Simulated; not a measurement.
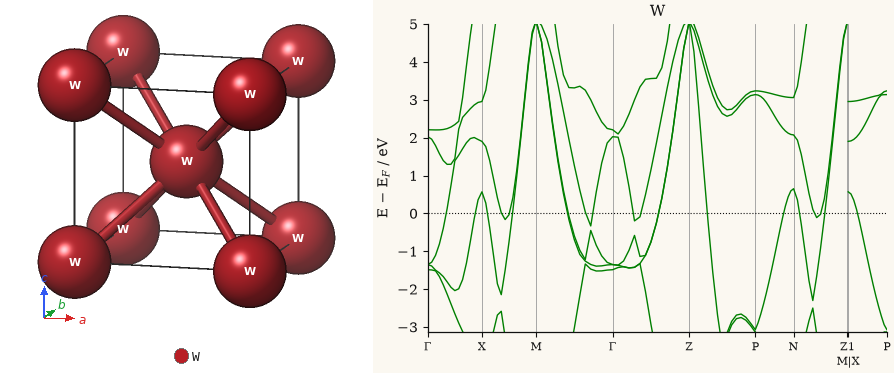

Band structure of W, space group I4/mmm (No. 139), 1 atom in the primitive cell (a = 3.165 Å, c = 3.133 Å (tetragonal axes)), beside the structure. Level of theory: PBEsol, built-in PAW, no spin polarisation, no spin-orbit coupling, 10×10×10 k mesh, 420 eV cutoff, Fermi-Dirac smearing of 0.05 eV. Energies are counted from the Fermi level.

A metal: bands cross the Fermi level along this path. At P the nearest levels lie 3.07 eV below and 3.14 eV above the Fermi level.

Spin-orbit coupling is left out, which matters for W. The PAW data sets were made with another functional. The k mesh is thin for a metal, so its Fermi level is uncertain. The cell is under a strain of −1 % (uniaxial). Bands are joined in order of energy, so crossings between the computed points show as kinks or gaps. In reduced coordinates of the cell that was run, X is (0, 0, 0.5), M is (−0.5, 0.5, 0.5), Z is (0.495, 0.495, −0.495), P is (0.25, 0.25, 0.25), N is (0, 0.5, 0) and Z1 is (−0.495, 0.505, 0.495).

The PBEsol band structure behind this needed 1.6 s of wall time on 2 threads of Intel Xeon Platinum 8375C (Ice Lake), with a peak memory of 0.32 GiB. Launch command: `dft run input.yaml --threads 2 --pin off --max-ram 5632MiB --backend cpu --events-out ev --progress --plain --runs-dir out`. The host was shared, and the program was a development build.
